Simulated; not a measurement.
Consider HW$_{5}$S$_{10}$ (cell with a defect).

Input

```
crystal:
  lattice:
    - [-4.7816209852, 2.760670163, 0.0]
    - [-1.5938736617, 0.9202233877, 7.4744493329]
    - [1.5938736617, 8.2820104889, 0.0]
  atoms:
    - { symbol: W, position: [0.9993225508, 0.0020323476, 1.0] }
    - { symbol: W, position: [0.3993225508, 0.0020323476, 0.2] }
    - { symbol: W, position: [0.7993225508, 0.0020323476, 0.4] }
    - { symbol: W, position: [0.1993225508, 0.0020323476, 0.6] }
    - { symbol: W, position: [0.5993225508, 0.0020323476, 0.8] }
    - { symbol: S, position: [0.5959257293, 0.2122228121, 1.0], spin: 0.143 }
    - { symbol: S, position: [0.9959257293, 0.2122228121, 0.2], spin: 0.143 }
    - { symbol: S, position: [0.3959257293, 0.2122228121, 0.4] }
    - { symbol: S, position: [0.7959257293, 0.2122228121, 0.6] }
    - { symbol: S, position: [0.1959257293, 0.2122228121, 0.8], spin: 0.143 }
    - { symbol: S, position: [0.7360517199, 0.7918448403, 1.0], spin: 0.143 }
    - { symbol: S, position: [0.1360517199, 0.7918448403, 0.2], spin: 0.143 }
    - { symbol: S, position: [0.5360517199, 0.7918448403, 0.4] }
    - { symbol: S, position: [0.9360517199, 0.7918448403, 0.6] }
    - { symbol: S, position: [0.3360517199, 0.7918448403, 0.8], spin: 0.143 }
    - { symbol: H, position: [0.175, 0.5, 0.99375], spin: 0.143 }
  host:
    lattice:
      - [1.5938736617, 0.9202233877, 7.4744493329]
      - [-1.5938736617, 0.9202233877, 7.4744493329]
      - [0.0, -1.8404467753, 7.4744493329]
    atoms:
      - { symbol: W, position: [0.0006774492, 0.0006774492, 0.0006774492] }
      - { symbol: S, position: [0.4040742707, 0.4040742707, 0.4040742707] }
      - { symbol: S, position: [0.2639482801, 0.2639482801, 0.2639482801] }
basis:
  ecutwfc: 420
  xc_grid: 2
kpoints:
  mp_grid: { grid: [4, 3, 4], shift: [0.0, 0.0, 0.0] }
hamiltonian:
  xc: pbe
scf:
  occupations: { method: gaussian, width: 0.01 }
output:
  forces: true
  stress: false
  eigenvalues: true
  populations: true
  charged_corrections:
    defect_position: [0.175, 0.5, 0.99375]
    epsilon: [[11.5894, 0.0, 0.0], [0.0, 11.5894, 0.0], [0.0, 0.0, 3.2072]]
  write_density: true
  write_potential: true
  elf: true
  volumetric_format: npy
magnetization:
  spin_polarized: true
relax:
  adjacent_minimum: "off"
  f_tol: 0.025
  max_steps: 45
```

Command:

```sh
dft run input.yaml --threads 4 --pin off --max-ram 10240MiB --backend cpu --events-out ev --progress --plain --runs-dir out
```

The fields are those of the run's last geometry, not of the input's.

Spin-polarised.

Theory: DFT PBE, scalar-relativistic, plane waves, PAW.

> Predict the valence pseudo-density, electron localisation function and spin density between the atoms.

W–S (2.42 Å): the density is about 0.62 e/Å³ at the midpoint; the ELF peaks at about 0.85 in the valence shell of S, 0.8 Å from its nucleus, and is about 0.50 at the midpoint.
W–S (2.42 Å): ρ at the midpoint is about 0.62 e/Å³; the ELF peaks at about 0.85 in the valence shell of S, 0.8 Å from its nucleus, and is about 0.50 at the midpoint.
The largest spin moments sit on W: +0.3 μB in one cell of 16 atoms, with smaller moments on other sites: H (up to +0.09 μB): with much of the spin spread outside that site. The cell of the calculation (16 atoms) carries 1.0 μB of net spin moment.

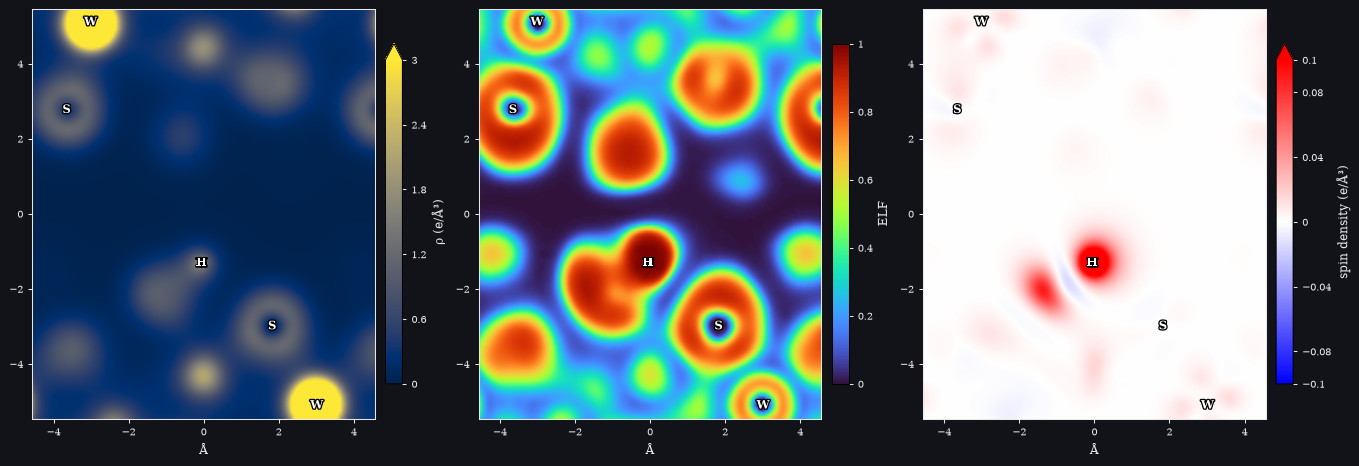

Computed valence pseudo-density, electron localisation function and spin density on the (11̄0) plane of the calculation cell, in this order. Atoms just off the plane (W, 0.8 Å away and S, 0.6 Å away) can leave unmarked features too.

In a PAW calculation such maps are meaningful between the atoms, not at the nuclei.

Cost: a run of the PBE relaxation behind this (16 atoms in its input) needed 18 min on 4 threads of Arm Neoverse V1, with a peak memory of 1.6 GiB. The machine was shared, and the program was a development build.
